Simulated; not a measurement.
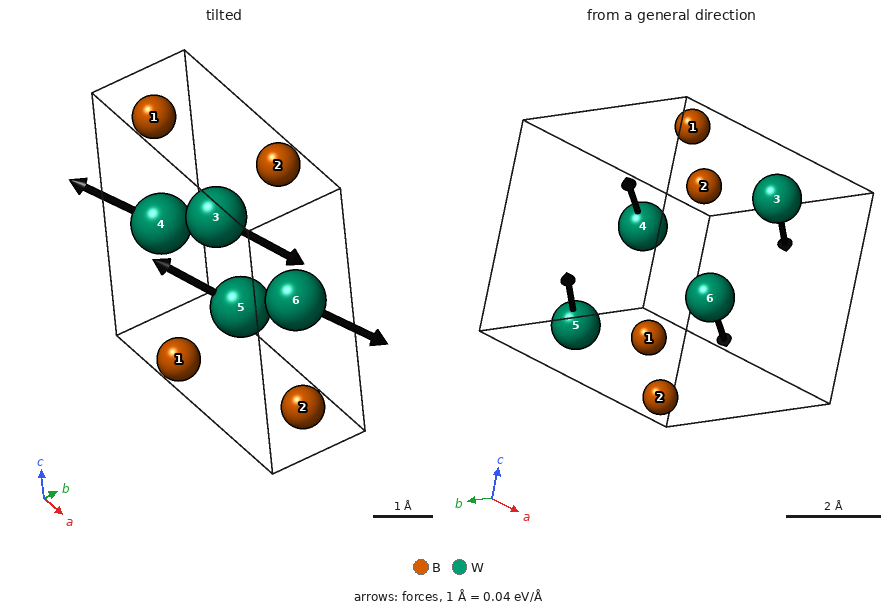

An orthographic spheres-only view of the structure, slightly off an axis and from a general direction. The parallelepiped is the simulation cell. The arrows are the computed forces on the atoms.

System: BW2. Computational set-up: DFT PBE, scalar-relativistic, plane waves, PAW, wavefunction cutoff 420 eV, k-points on an 8×8×8 grid, Gaussian smearing of 0.05 eV, no spin polarisation.

Q: Judging by the arrows, is the geometry relaxed?

A: No. The atoms still feel forces of up to about 0.052 eV/Å, above a usual threshold of 0.01 to 0.03 eV/Å.

Q: Which atom is pushed hardest?

A: All W atoms, about 0.052 eV/Å.

The structure was taken from a structure as deposited in the Crystallography Open Database. The cell was then strained or its atoms displaced on purpose. It was run through an electronic-structure code as a DFT input.

Timing: the PBE single point behind this (6 atoms in its input) took 5.6 s of wall time on 4 threads of Arm Neoverse V2, with a peak memory of 0.57 GiB. The host was shared, so the time is rough. The program was a development build.
